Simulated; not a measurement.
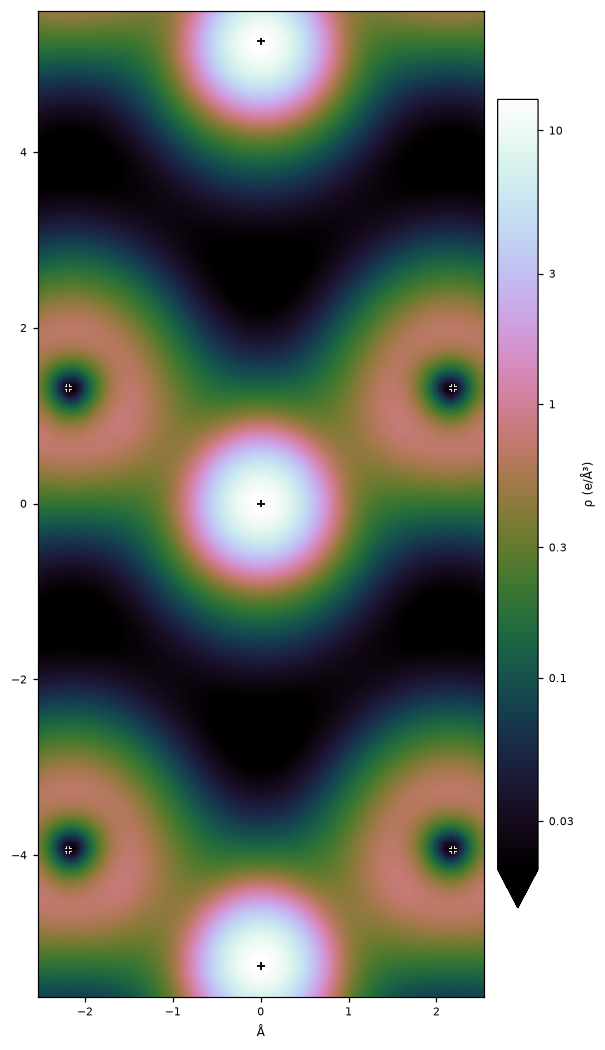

The valence electron density on a plane through atoms (crosses mark nuclei in the plane).

Level of theory: DFT PBE, scalar-relativistic, plane waves, PAW.

Candidates:
A. TiC (slab), a = 3.06 Å, b = 3.06 Å, c = 26.26 Å, α = 90.00°, β = 90.00°, γ = 120.00°. Computed without spin polarisation.
B. InP, a = 4.38 Å, b = 4.38 Å, c = 5.26 Å, α = 90.00°, β = 90.00°, γ = 90.00°. Space group I-4m2; computed pressure about 3 GPa in this cell.

Which candidate gave the map?

Answer. Candidate B: InP on the (010) plane of the conventional cell, which holds In and P. In–P (2.55 Å): ρ is about 0.44 e/Å³ halfway.

Run times: of two timed runs behind this, the shorter took 8.3 s of wall time and the longer 2.3 min, on one thread of Arm Neoverse V2 or Intel Xeon Platinum 8488C (Sapphire Rapids). Shared hosts; development build.
